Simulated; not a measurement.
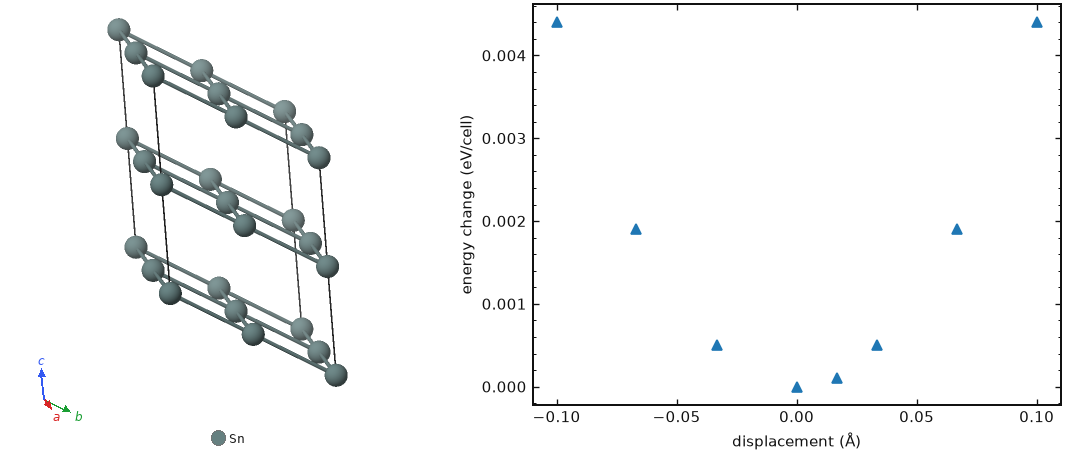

The plot gives the computed energy change against displacement for Sn, space group I4/mmm (No. 139). The cell is drawn beside the plot.

Structure:
```xyz
8
Lattice="-6.3630 0.0000 0.0000 0.0000 -6.3630 0.0000 3.1815 3.1815 5.8313" Properties=species:S:1:pos:R:3 pbc="T T T"
Sn   -3.1815   -3.1815    0.0000
Sn    0.0000   -3.1815    0.0000
Sn   -3.1815    0.0000    0.0000
Sn   -1.5908   -1.5908    2.9156
Sn    0.0000    0.0000    0.0000
Sn    1.5908   -1.5908    2.9156
Sn   -1.5908    1.5908    2.9156
Sn    1.5908    1.5908    2.9156
```

How it was computed, with an electronic-structure code: one atom of a crystal moved along a line, all else fixed, by plane-wave density functional theory with PAW datasets, free energies less that of the undisturbed cell; scalar-relativistic. Level: LDA, no spin polarisation.

```json
{"setting": "wave cutoff", "value": "420 eV"}
{"setting": "k mesh", "value": "10×10×10"}
{"setting": "occupations", "value": "Gaussian"}
{"setting": "smearing width", "value": "0.15 eV"}
{"setting": "k shift", "value": "(0, 0, 0) (mesh steps)"}
{"setting": "start", "value": "as given"}
{"setting": "moved atom", "value": "1"}
{"setting": "direction", "value": "(0.5774, 0.5774, 0.5774) (Cartesian unit vector)"}
```

The points at displacement −0.0667, 0.0333 and 0.1 follow from computed ones by symmetry.

The points at displacement 0.0500 Å and 0.0833 Å are left out of the plot. What values does the calculation give there?

```
displacement (Å)  energy change (eV/cell)
          0.0500                   0.0011
          0.0833                   0.0030
```

Limits of the calculation: reference crystal is not relaxed.

Cost: 7 of the runs behind this (LDA single point; inputs of 8 atoms) took 57 s to 3.8 min of wall time each (median 2.5 min), on 2 threads of Arm Neoverse V2. Launch command: `dft run input.yaml --threads 2 --pin off --max-ram 5120MiB --backend cpu --events-out ev --progress --plain --runs-dir out`. The hosts were shared, and the program was a development build.
